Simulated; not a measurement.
**Band-structure calculation of Ni$_{3}$Sn (part 2 of 2)**

Ni$_{3}$Sn (Fm-3m, 4 atoms in the cell); DFT r2SCAN, scalar-relativistic, plane waves, PAW, spin-polarised; cutoff 500 eV, 12×12×12 k-mesh, Gaussian smearing of 0.1 eV, collinear spins. The structure derives from an entry of the Crystallography Open Database.

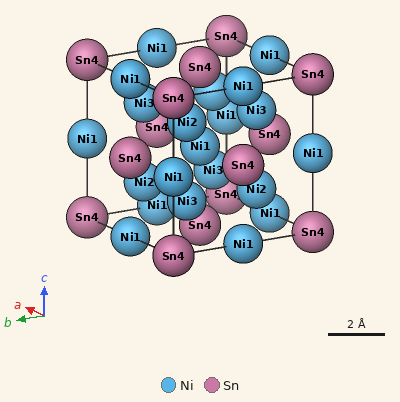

*The structure as given in the input (spheres-only view of the cell 4 times as large as that of the calculation, set on its symmetry axes, seen at an oblique angle; atoms are numbered from 1 in the order of the input).*

```
WARN: the starting moments were not kept: the SCF closed with an absolute magnetisation of 4.9e-5 μB, where they sum to 6 μB in size (3 sites). That is at most 0.1 of that sum. Measured as dr2_m measures the in/out step, that magnetisation stands 3.9e-9 eV from none, at or under the dr2_threshold of 1.0e-7 eV: it is no larger than a step whose dr2_m would equal this threshold. The system may hold no moment; this SCF shows only that its start led to no more than that. To try another start: raise the starting moments (crystal.atoms[].spin, magnetization.per_species, magnetization.initial_magnetization, or on a non-collinear deck that types none of these the spinor_matrix: blocks that start its atoms; where the total moment is fixed, keep their sum and leave initial_magnetization as it is; typed ones take the place of any that the run laid by itself, positive ones on a crystal's lanthanoids without a Hubbard term where scf.initial_density.shell_occupations: [] is typed) or, if the notice of its spin-set hold's release reads "site moments contracting" or "site moments show no strong build", lengthen the hold (scf.mixing.spin_hold: { on: { confirm: 4 } }). Each may lead to a state that holds a moment. A second SCF, from the converged charge density, with the starting moments and any scf.initial_density.shell_occupations laid on it anew, would have followed, and was not run: the deck does not ask for one (magnetization.retry_lost_moments is false, the default). To let it run, set magnetization.retry_lost_moments: true and run the deck again, where that key's refused combinations let it; where memory then withholds it, that run's warning says so.
this state was not tested for a lower state beside it, because the mixer in use, unlike msr1, does not test its closes by its own steps (another_mixer; see scf.mixing.algorithm and scf.lower_state_search)
NSCF: frozen V_eff on 86 k-points
NSCF: frozen V_eff on 195 k-points
SCF converged after 27 iterations
Magnetization: 0.0000 μB (34.0000 up, 34.0000 down)
Absolute magnetization: 0.0001 μB (∫|ρ↑−ρ↓|, with the PAW one-centre terms)
Spin contamination: 0.0000 ħ² per cell (⟨S²⟩ above its minimum at these occupations)
Per-site moments (μB) at R_I (Å): [(3.654742007393622e-5, 1.0606212862332258), (1.0529922211057604e-7, 1.0606212862332258), (1.052992219179205e-7, 1.0606212862332256), (-6.602494171663076e-7, 1.0606212862332256)]
Free energy (F): -23574.793071 eV
Harris-Foulkes:  -23574.793071 eV  (|F-HF|=6.29e-10)
Internal energy: -23574.781176 eV  (E = F + TS)
E sigma→0 (E₀):  -23574.787124 eV
Entropy (-TS):   -0.011895 eV (-2.974 meV/atom)
Fermi energy:    17.052936 eV
--- Per-component energies (eV) ---
  E_band       = -960.483351
  E_kinetic    = 1042.383068
  E_local      = -11689.294038  (includes V_loc(G=0)·N_el)
  E_nonlocal   = 1909.406583
  E_hartree    = 5143.063717
  E_xc         = -608.562765
  E_vxc        = -452.228898  (∫ρ·V_xc dr)
  E_paw        = -9116.002950  (= ΣΔE_a)
  E_vpaw       = -2089.230783  (= ΣTr[D̂ρ^β])
  E_aug_tail   = 0.000686  (compensation charges beyond the density's cutoff)
  E_vtau       = 32.354197  (kinetic-family band-sum trace: ∫τ·v_τ [+ j·A + Jᵃ·Aᵃ] dr)
  E_ewald      = -10255.610591
  E_core_change = -0.164886  (= ΣΔE_core)
  E_smearing   = -0.011895  (= −TS)
  E_closure    = 0.000000  (closes the sum)
  Σ components = -23574.793071   (vs F -23574.793071, Δ=0.00e0)
--- Forces (eV/Å), atoms counted from 1 ---
  atom   1  Ni     0.00000000    -0.00000000    -0.00000000
  atom   2  Ni     0.00000000     0.00000000     0.00000000
  atom   3  Ni    -0.00000000    -0.00000000     0.00000000
  atom   4  Sn    -0.00000000     0.00000000     0.00000000
  max |Σ_I F_I| component: 1.85e-17 eV/Å
--- Stress (GPa, compression-positive) ---
       -6.292904       0.000000      -0.000000
        0.000000      -6.292904       0.000000
       -0.000000      -0.000000      -6.292904
  P = ⅓ Tr σ = -6.2929 GPa (-62.929 kbar)
--- Band table (eV; the first three rows and the last of 144) ---
  k-point 0 ↑: bands = ["-89.4238", "-89.4205", "-89.1779", "-48.3754", "-48.3754", "-48.3754", "-48.3658", "-48.3658", "-48.3658", "-48.1145", "-48.1145", "-48.1145", "-4.9798", "-4.9798", "-4.9798", "-4.9168", "-4.9168", "5.4563", "13.4444", "13.4444", "13.4444", "13.9417", "13.9417", "14.9444", "14.9444", "14.9444", "16.1834", "16.1834", "16.1834", "16.3468", "16.3468", "16.3891", "16.3891", "20.9638", "21.2570", "21.2570", "21.2570", "22.3448", "22.3448", "22.3448", "24.1227", "24.2254", "24.2254", "24.2254"]
  k-point 1 ↑: bands = ["-89.4237", "-89.4206", "-89.1779", "-48.3758", "-48.3753", "-48.3753", "-48.3659", "-48.3659", "-48.3653", "-48.1146", "-48.1144", "-48.1144", "-4.9798", "-4.9789", "-4.9789", "-4.9164", "-4.9164", "5.5500", "13.3279", "13.4218", "13.4218", "14.0047", "14.0047", "14.9263", "14.9296", "14.9296", "16.0665", "16.1098", "16.1098", "16.3773", "16.3773", "16.3879", "16.3879", "20.0337", "21.0360", "21.0360", "21.3631", "22.5528", "22.5528", "22.6857", "24.1745", "24.1912", "24.1912", "25.0785"]
  k-point 2 ↑: bands = ["-89.4235", "-89.4207", "-89.1780", "-48.3763", "-48.3751", "-48.3751", "-48.3664", "-48.3664", "-48.3645", "-48.1149", "-48.1141", "-48.1141", "-4.9799", "-4.9766", "-4.9766", "-4.9153", "-4.9153", "5.8277", "12.9577", "13.3829", "13.3829", "14.1559", "14.1559", "14.8403", "14.8919", "14.8919", "15.8059", "15.9640", "15.9640", "16.3557", "16.3557", "16.4310", "16.4310", "18.9071", "20.6961", "20.6961", "21.1322", "22.5766", "22.5766", "23.2653", "24.3293", "24.4999", "24.4999", "27.0093"]
  k-point 71 ↓: bands = ["-89.4219", "-89.4219", "-89.1784", "-48.3846", "-48.3773", "-48.3722", "-48.3722", "-48.3598", "-48.3597", "-48.1150", "-48.1150", "-48.1116", "-4.9761", "-4.9761", "-4.9536", "-4.9217", "-4.9041", "8.7251", "11.6708", "11.6708", "12.6181", "14.1604", "14.6320", "14.6320", "14.8540", "15.1887", "15.1887", "15.4860", "15.7510", "16.1971", "16.2754", "16.3756", "16.3756", "16.6520", "16.6520", "16.7476", "23.0518", "23.4821", "23.9875", "23.9875", "30.1224", "30.1224", "30.8308", "31.6515"]
--- Löwdin populations: 4 sites ---
  site symbol       q [e]    m [muB]
     0     Ni     17.6678     0.0000
     1     Ni     17.6284     0.0000
     2     Ni     17.6284     0.0000
     3     Sn     14.5060    -0.0000
  spilling = 0.008374 (of n_electrons = 68.000000)
--- Bader charges: 4 sites ---
  site symbol  charge [e]  shift [e]    m [muB]
     0     Ni     -0.0533     0.0003     0.0000
     1     Ni     -0.2042     0.0016     0.0000
     2     Ni     -0.2042     0.0016     0.0000
     3     Sn      0.4616     0.0036     0.0000
  estimated error of the sums over rays = 7.7e-4 e
```

## File populations.tsv
```
# site	symbol	l	j	q_up	q_dn
# orbitals = lowdin
# n_electrons = 68.000000
# spilling = 0.008374
0	Ni	0_3S	-	0.997680	0.997680
0	Ni	0_4S	-	0.358819	0.358820
0	Ni	1_3P	-	2.999016	2.999016
0	Ni	2_3D	-	4.478405	4.478371
1	Ni	0_3S	-	0.995728	0.995728
1	Ni	0_4S	-	0.311333	0.311334
1	Ni	1_3P	-	2.997829	2.997829
1	Ni	2_3D	-	4.509297	4.509296
2	Ni	0_3S	-	0.995728	0.995728
2	Ni	0_4S	-	0.311333	0.311334
2	Ni	1_3P	-	2.997829	2.997829
2	Ni	2_3D	-	4.509297	4.509296
3	Sn	0_5S	-	0.708013	0.708013
3	Sn	1_5P	-	1.549622	1.549624
3	Sn	2_4D	-	4.995365	4.995365
```

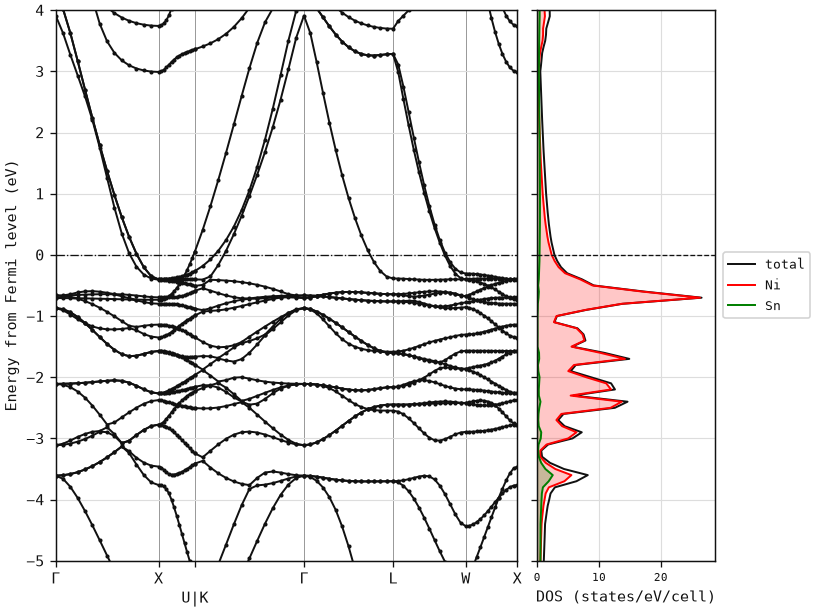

*Band structure along Γ–X–U|K–Γ–L–W–X and density of states (projected on Löwdin-orthogonalised atomic shells), with energies from the Fermi level.*

Bands cross the Fermi level: a metal at this level of theory.

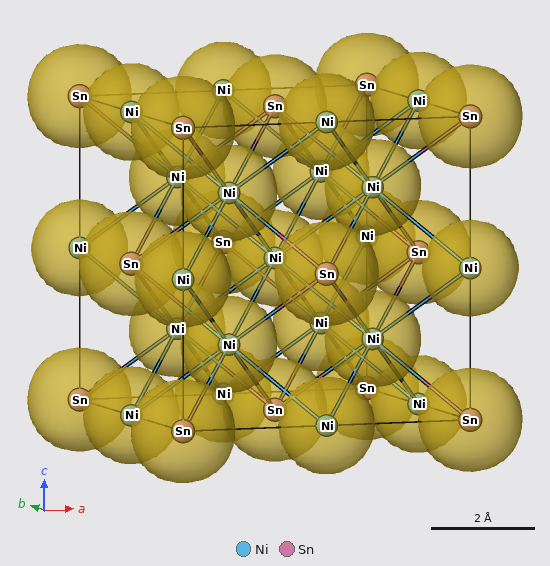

*Isosurface of the valence pseudo-density at 0.5 e/Å³ (yellow), seen slightly off an axis. Sticks mark near contacts. The outline is the cell set on symmetry axes.*

At this value the density breaks into separate islands; it holds about 85 % of the electrons treated as valence (semicore included). It is pinched off along the Ni–Ni (2.57 Å) and Ni–Sn (2.57 Å) contacts. On the grid the lowest density along these lines, outside the cores, is 0.27 e/Å³ (Ni–Ni, 2.57 Å) and 0.34 e/Å³ (Ni–Sn, 2.57 Å). In a PAW calculation such maps are meaningful between the atoms, not at the nuclei.

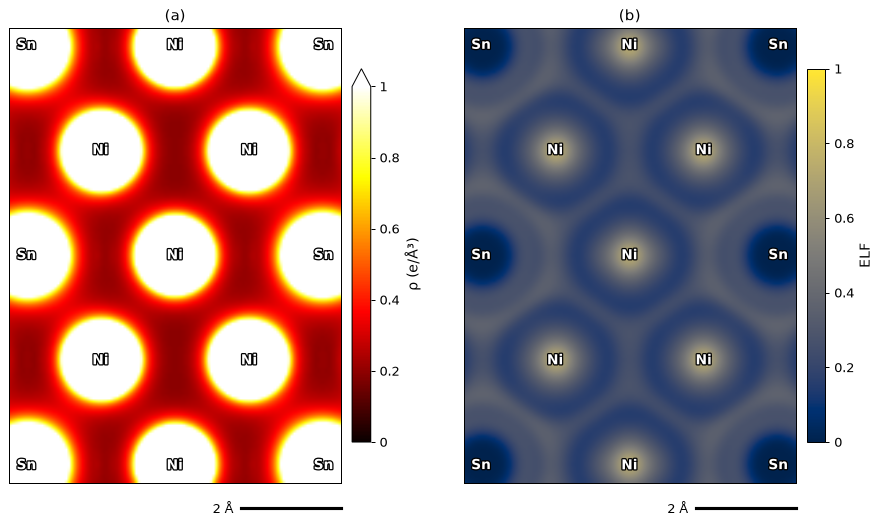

*(a) valence charge density (pseudo); (b) ELF on the (101) plane of the conventional cell.*

The section cuts through Ni and Sn sites. Ni–Ni (2.57 Å): ρ at the midpoint is about 0.27 e/Å³; the ELF is about 0.25 at the midpoint; no localised pair between them. Ni–Sn (2.57 Å): the density is about 0.34 e/Å³ at the midpoint; the ELF is about 0.30 at the midpoint (no shared electron pair). Away from the nuclei the density in this plane falls to 0.19 e/Å³ at its lowest. The strong features right at Ni lie inside the PAW spheres (semicore, d or f shells) and say nothing about bonding.

This output came from the following input.

## Input
```yaml
crystal:
  lattice:
    - [0.0, 2.9689696248, 2.9689696248]
    - [2.9689696248, 0.0, 2.9689696248]
    - [2.9689696248, 2.9689696248, 0.0]
  atoms:
    - { symbol: Ni, position: [0.5, 0.5, 0.5], spin: 2.0 }
    - { symbol: Ni, position: [0.25, 0.25, 0.25], spin: 2.0 }
    - { symbol: Ni, position: [0.75, 0.75, 0.75], spin: 2.0 }
    - { symbol: Sn, position: [0.0, 0.0, 0.0] }
basis:
  ecutwfc: 500
kpoints:
  mp_grid: { grid: [12, 12, 12] }
  band_path:
    path:
      - [[0.0, 0.0, 0.0], [0.5, 0.0, 0.5], [0.625, 0.25, 0.625]]
      - [[0.375, 0.375, 0.75], [0.0, 0.0, 0.0], [0.5, 0.5, 0.5], [0.5, 0.25, 0.75], [0.5, 0.0, 0.5]]
    npoints: 14
hamiltonian:
  xc: r2scan
scf:
  occupations: { method: gaussian, width: 0.1 }
  n_extra_bands: 10
output:
  forces: true
  stress: true
  eigenvalues: true
  populations: true
  dos: { projected: true, de: 0.02, nscf_kmesh: { grid: [18, 18, 18] } }
  bader: true
  write_density: true
  write_potential: true
  elf: true
  volumetric_format: npy
magnetization:
  spin_polarized: true
```

Command:
```bash
dft run input.yaml --threads 1 --pin off --max-ram 2560MiB --backend cpu --events-out ev --progress --plain --runs-dir out
```

## Results in brief

| quantity | value |
| --- | --- |
| outcome | converged |
| space group (tolerance 0.01 Å) | Fm-3m (225) |
| electrons treated | 68 |
| free energy | −23574.7931 eV |
| Fermi energy | 17.053 eV |
| gap on the k-point mesh | none (metallic) |
| net moment of the cell | 0.00 μB |
| integrated absolute moment | 0.00 μB |
| pressure | −6.29 GPa |
| largest force (length of the vector) | under 0.001 eV/Å |
| hardware | 1 thread of AMD EPYC (Zen 3), 64 GiB of memory available, shared host |
| wall time | 8.7 min |
| peak memory | 0.86 GiB |

The electronic state found may not be the lowest one. Notes on the run: starting moments were lost or changed; no lower state was ruled out. The cell is under a tension of 6.3 GPa at this level, so it is not at its volume of zero pressure.
